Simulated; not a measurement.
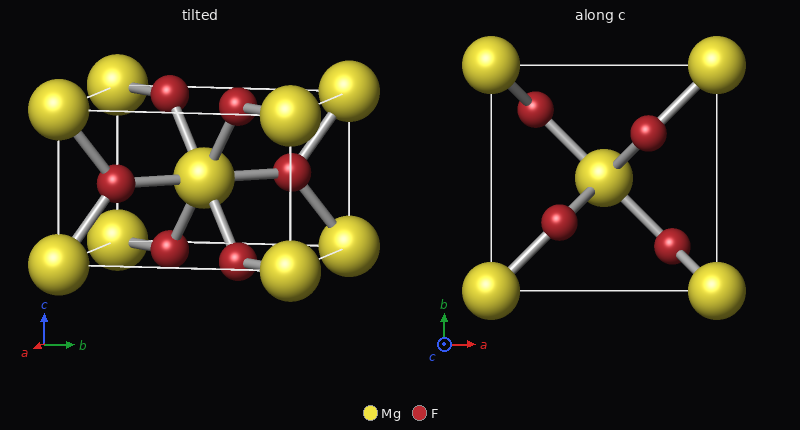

A ball-and-stick picture of a crystal structure, seen slightly off an axis and along the c axis. Thin lines show the conventional unit cell, with boundary atoms drawn in all their periodic places. Cell: a = 4.56 Å, b = 4.56 Å, c = 2.98 Å, α = 90.00°, β = 90.00°, γ = 90.00°.

The model is a structure as deposited in the Crystallography Open Database, scaled to 96.0 % of the listed volume; its atoms and cell weren't optimised. It was the input of a calculation with the program.

What does the picture show?

Its composition is MgF₂. The atoms follow space group P4_2/mnm (No. 136); the Bravais lattice is primitive tetragonal. Among the common structure types it is rutile. It has 6 atoms to the cell (2 Mg, 4 F). Each Mg atom is coordinated by six F in a distorted octahedral arrangement at about 2.0 Å. Each F has three Mg at about 2.0 Å. The bonds build a three-dimensional framework.

Electronic-structure method: DFT, PAW plane waves, r2SCAN. Parameters: 500 eV cutoff, a 6×6×9 k-point grid, Gaussian smearing of 0.024 eV, no spin polarisation.

Classify it as metallic or gapped, with the value.

An insulator at this level, with a gap of 8.46 eV on the k-mesh.

Give the Bader charge of each element.

Mg +1.79 e; F -0.90 e.

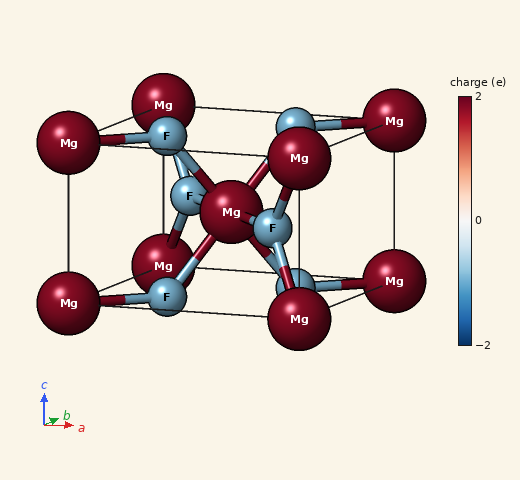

The atoms coloured by those charges. The run's cell of 6 atoms is drawn.

Has the structure come to rest?

No. The largest force is 0.10 eV/Å, on F. The pressure is 6.1 GPa, so the cell would expand.

Cost: the run behind this (6 atoms in its input) needed 47 s (wall time) on one thread (processor not recorded). The program was a development build.
